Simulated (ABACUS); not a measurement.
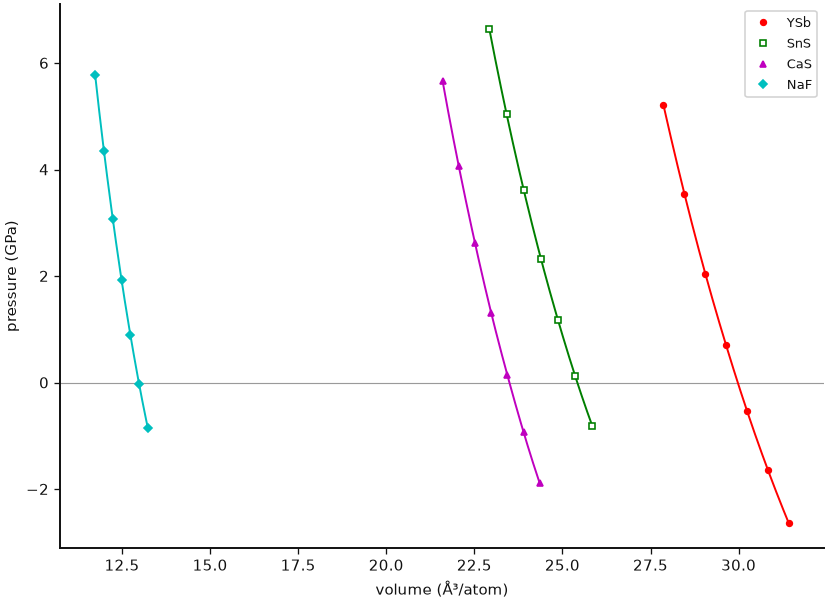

Computed with ABACUS 3.10.1: DFT in plane waves or numerical atomic orbitals with pseudopotentials, no spin polarisation; energies at scaled volumes of the given cell, shape and fractions fixed, counted from the fit's minimum, third-order Birch-Murnaghan fit. Level: PBE.

occupations Fermi–Dirac; smearing width 0.05 eV; potentials PseudoDojo NC SR 0.4.1 PBE standard; wave cutoff 1361 eV; density cutoff 5442 eV.

**Figure.** Pressure against volume, with one curve for each compound, for CaS, NaF, SnS and YSb (all in space group Fm-3m (No. 225)).

Settings that differ: YSb: k mesh 8×8×8; SnS: k mesh 8×8×8; CaS: k mesh 8×8×8; NaF: k mesh 10×10×10.

The fitted equilibrium volumes, smallest first, are NaF 12.974, CaS 23.496, SnS 25.430, YSb 29.981 Å³/atom. The fitted bulk moduli, smallest first, are NaF 46.1, SnS 50.6, CaS 56.6, YSb 61.9 GPa. For YSb, the pressure falls from 5.21 GPa at volume 27.87 Å³/atom to −2.64 GPa at 31.43 Å³/atom, and changes sign near 29.98 Å³/atom. For SnS, the pressure falls from 6.64 GPa at volume 22.93 Å³/atom to −0.82 GPa at 25.85 Å³/atom, and changes sign near 25.43 Å³/atom. For CaS, the pressure falls from 5.66 GPa at volume 21.60 Å³/atom to −1.89 GPa at 24.36 Å³/atom, and changes sign near 23.50 Å³/atom.

Caveats: home made orbitals.

Time and hardware: 32 timed runs behind this (PBE equation of state; inputs of 2 atoms) needed 4 to 55 s of wall time each (median 6 s), on 4 MPI ranks of AMD EPYC 7B13 (Zen 3) or Intel Xeon at 2.6 GHz (Ice Lake). Launch command: `OMP_NUM_THREADS=1 mpirun -np 4 abacus > log`. The hosts were shared with other jobs.
